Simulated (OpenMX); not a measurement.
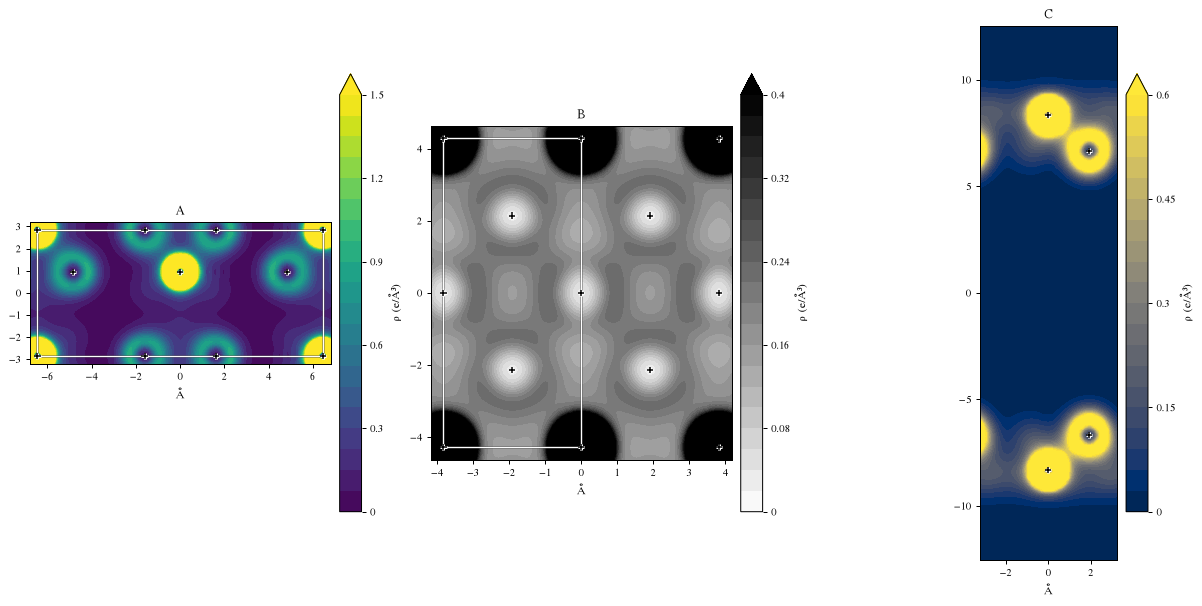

The valence charge density (pseudo) of 3 systems, each on a plane through atoms (crosses mark nuclei in the plane).

All numbers below come from OpenMX 3.8.5, Kohn-Sham DFT of a periodic cell, PBE, OpenMX 2013 PBE set.

System 1: MoSe2, the (110) plane of the conventional cell. Space group P6₃/mmc; not relaxed (largest force 1.5 eV/Å); computed pressure about 10 GPa in this cell.

System 2: TiAl3, the (010) plane of the conventional cell. Space group I4/mmm; a cell that goes back to a database of computed crystals (as listed there, or changed since), not necessarily the ambient phase.

```
Ti Al
1.0
     3.82221    0.00000    0.00000
     0.00000    3.82221    0.00000
     0.00000    0.00000    8.56134
Ti Al
2 6
Direct
  0.00000 0.00000 0.00000
  0.50000 0.50000 0.50000
  0.50000 0.00000 0.25000
  0.00000 0.50000 0.75000
  0.00000 0.50000 0.25000
  0.50000 0.00000 0.75000
  0.00000 0.00000 0.50000
  0.50000 0.50000 0.00000
```

System 3: WSe (slab), the (110) plane of the calculation cell, a cut from vacuum to vacuum. 

```yaml
crystal:
  lattice:
    - [3.31794, 0.00000, 0.00000]
    - [-1.65897, 2.87342, 0.00000]
    - [0.00000, 0.00000, 31.65814]
  atoms:
    - { symbol: W, position: [0.00000, 0.00000, 0.23691] }
    - { symbol: Se, position: [0.33333, 0.66667, 0.28941] }
    - { symbol: Se, position: [0.33333, 0.66667, 0.71059] }
    - { symbol: W, position: [0.00000, 0.00000, 0.76309] }
```

### Match each panel to its system.

Panel A is system 1, MoSe2: the plane holds Mo and Se. Mo–Se (2.49 Å): ρ at the midpoint is about 0.53 e/Å³. Panel B is system 2, TiAl3: the plane holds Ti and Al. Ti–Al (2.87 Å): ρ is about 0.2 e/Å³ halfway. Panel C is system 3, WSe: the plane holds W and Se. W–Se (2.54 Å): ρ is about 0.52 e/Å³ halfway.

Timing: 3 timed runs behind this (PBE single point; inputs of 4 to 6 atoms) took 3.2 to 4.5 min of wall time each, on one thread of various AMD EPYC, Arm Neoverse and Intel Xeon processors. Launch command of the longest: `openmx MoSe2.dat -nt 1 > MoSe2.std`. The hosts were shared with other jobs, which can slow a run.
